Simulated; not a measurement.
System: Ta, space group P6_3/mmc (No. 194).

Structure:
```xyz
2
Lattice="2.8669 0.0000 0.0000 -1.4335 2.4828 0.0000 0.0000 0.0000 5.0914" Properties=species:S:1:pos:R:3 pbc="T T T"
Ta    1.4335    0.8276    3.8186
Ta    0.0000    1.6552    1.2729
```

Computed with an electronic-structure code: homogeneous strain of a crystal along one Voigt pattern with engineering shear, fractional coordinates fixed, by plane-wave density functional theory with PAW datasets, free energies less that of the undisturbed cell; scalar-relativistic. Level: PBEsol, no spin polarisation.

- wave cutoff: 420 eV
- k mesh: 24×24×12
- occupations: Gaussian
- smearing width: 0.15 eV
- k shift: (0, 0, 0) (mesh steps)
- start: relaxed
- strain pattern: (0, 0, 0, 0, 0, 1) (xx yy zz yz xz xy with engineering shear)

The points at strain −0.045, −0.015, 0.03 and 0.06 follow from computed ones by symmetry.

Describe the result: the energy change and tensile stress summed over the strain pattern against strain. The strain takes the values −0.0600, −0.0450, −0.0300, −0.0150, 0.0000, 0.0150, 0.0300, 0.0450, 0.0525, 0.0600.

The energy rises on both sides of the starting structure, which is therefore the lowest of these points. The energy change is 4.73 meV/atom at strain −0.0600 and 4.73 meV/atom at 0.0600; the lowest computed point is at strain 0.0000 (0.00 meV/atom). The tensile stress summed over the strain pattern goes from −0.619 GPa at strain −0.0600 to 0.619 GPa at 0.0600, not monotonically, with a low of −0.961 GPa at −0.0450 and a high of 0.961 GPa at 0.0450, and changes sign near 0.000.

```
 strain  energy change (meV/atom)  tensile stress summed over the strain pattern (GPa)
-0.0600                      4.73                                               -0.619
-0.0450                      3.34                                               -0.961
-0.0300                      1.68                                               -0.912
-0.0150                      0.44                                               -0.512
 0.0000                      0.00                                                0.000
 0.0150                      0.44                                                0.512
 0.0300                      1.68                                                0.912
 0.0450                      3.34                                                0.961
 0.0525                      4.11                                                0.817
 0.0600                      4.73                                                0.619
```

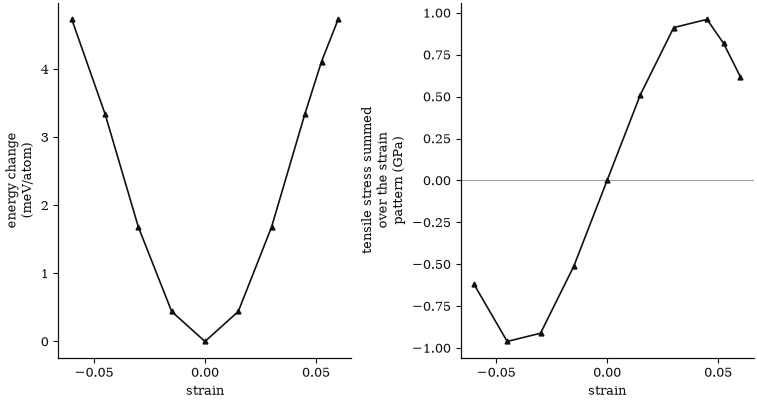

Run times: 6 of the runs behind this (PBEsol single point; inputs of 2 atoms) took 12 to 72 s of wall time each (median 55 s), on one thread of Arm Neoverse V1. Launch command: `dft run input.yaml --threads 1 --pin off --max-ram 2560MiB --backend cpu --events-out ev --progress --plain --runs-dir out`. The hosts were shared, so the times are rough. The program was a development build.
